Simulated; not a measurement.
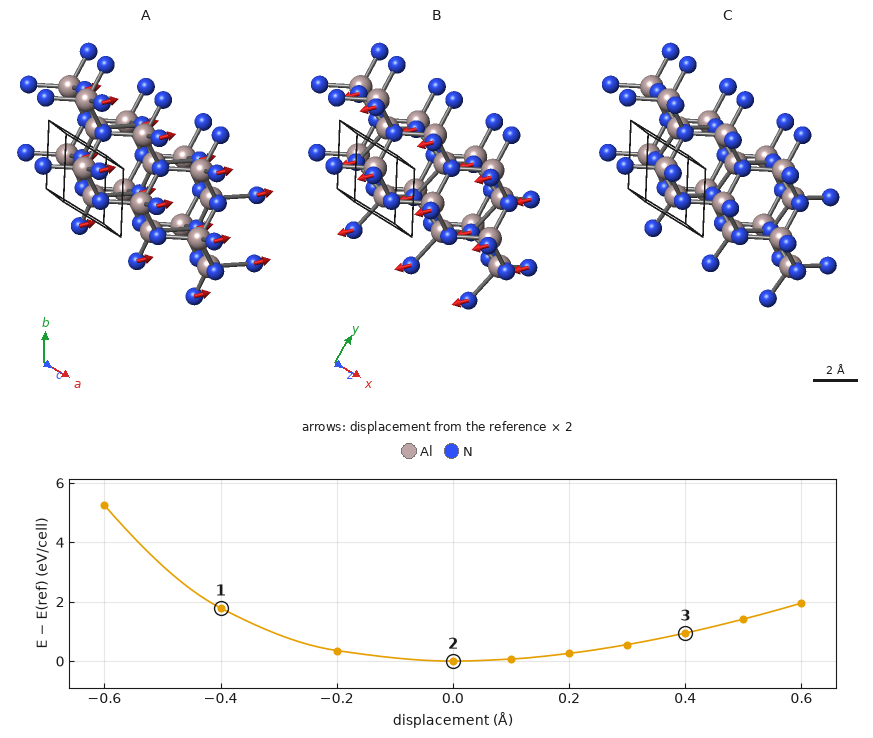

A scan of crystalline AlN (P6_3mc): an N atom (one in each cell of 4 atoms) is moved along Cartesian [1 1 0], all else fixed. The frames are shuffled; the numbered points of the plot belong to them. The picture is a ball-and-stick view of the cell of the calculation, repeated 3 × 2 × 1 with one cell outlined, seen along the c axis, with a slight tilt. Red arrows: displacements from the reference.

Theory: DFT PBE, scalar-relativistic, plane waves, PAW. (plane-wave cutoff 420 eV; k-point mesh 12 × 12 × 6; occupations gaussian; smearing width 0.05 eV; no spin polarisation). Energies (free energies at the smearing named) are counted from the relaxed crystal.

> Which frame belongs to which numbered point?

Point 1 is frame B (the displacement −0.40 Å, 1.79 eV/cell); 2 is frame C (the displacement 0.00 Å, 0.00 eV/cell); 3 is frame A (the displacement 0.40 Å, 0.94 eV/cell). Of the computed points the lowest is at the displacement 0.00 Å, 0.00 eV/cell. The end points stand at 5.25 eV/cell (−0.60 Å) and 1.95 eV/cell (0.60 Å). A fit over the points gives a curvature at zero of about 15 eV/Å². The well is lopsided: at ±0.60 Å the energy is 2.7 times higher on the negative side. At the highest point the shortest interatomic distance is 1.37 Å, against 1.90 Å in the reference. The distortion takes the space group from P6_3mc to P1.

Time and hardware: 10 of the runs behind this (PBE single point; inputs of 4 atoms) needed 5.7 to 29 s of wall time each (median 21 s), on one thread of Arm Neoverse V1. Launch command: `dft run input.yaml --threads 1 --pin off --max-ram 2560MiB --backend cpu --events-out ev --progress --plain --runs-dir out`. The hosts were shared, and the program was a development build.
